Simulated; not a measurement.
Consider Zn.

Input

```
crystal:
  lattice:
    - [-1.569037, 1.569037, 1.569037]
    - [1.569037, -1.569037, 1.569037]
    - [1.569037, 1.569037, -1.569037]
  atoms:
    - { symbol: Zn, position: [0.0, 0.0, 0.0] }
basis:
  ecutwfc: 420
kpoints:
  mp_grid: { grid: [16, 16, 16] }
hamiltonian:
  xc: pbe
scf:
  occupations: { method: gaussian, width: 0.1 }
output:
  forces: true
  stress: true
  eigenvalues: true
  write_density: true
  write_potential: true
  elf: true
  volumetric_format: npy
relax:
  adjacent_minimum: "off"
  f_tol: 0.02
  max_steps: 70
  cell: { stress_tol: 0.1 }
```

Run with:

```sh
dft run input.yaml --threads 2 --pin off --max-ram 5120MiB --backend cpu --events-out ev --progress --plain --runs-dir out
```

Below, planes, directions and counts refer to the conventional cell (a = 3.14 Å, b = 3.14 Å, c = 3.14 Å, α = 90.00°, β = 90.00°, γ = 90.00°).

The fields are those of the relaxed geometry.

Space group Im-3m; a cell that goes back to a database of computed crystals (as listed there, or changed since), not necessarily the ambient phase.

Method: DFT PBE, scalar-relativistic, plane waves, PAW.

> Predict the valence pseudo-density and electron localisation function between the atoms.

Zn–Zn (2.72 Å): ρ at the midpoint is about 0.23 e/Å³, with its minimum of 0.21 e/Å³ about 1.2 Å from Zn; the ELF is about 0.30 at the midpoint: no localised pair shows between them.

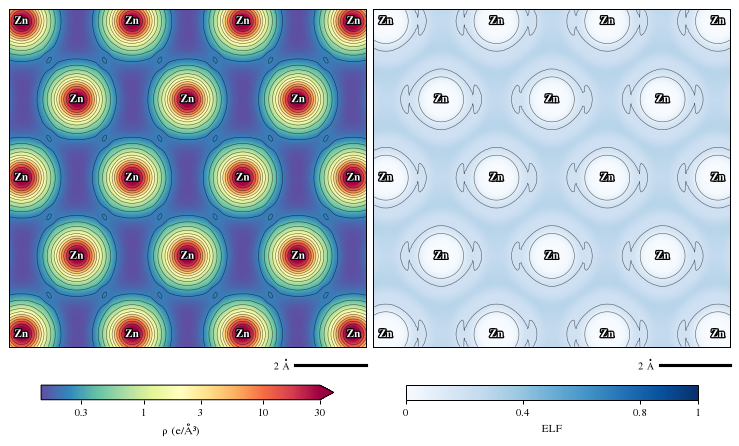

Computed valence pseudo-density and electron localisation function on the (110) plane of the conventional cell, in this order. 

Cost: the PBE cell relaxation behind this needed 0.82 s on 2 threads of AMD EPYC 9R45 (Zen 5), with a peak memory of 0.37 GiB. The host was shared, and the program was a development build.
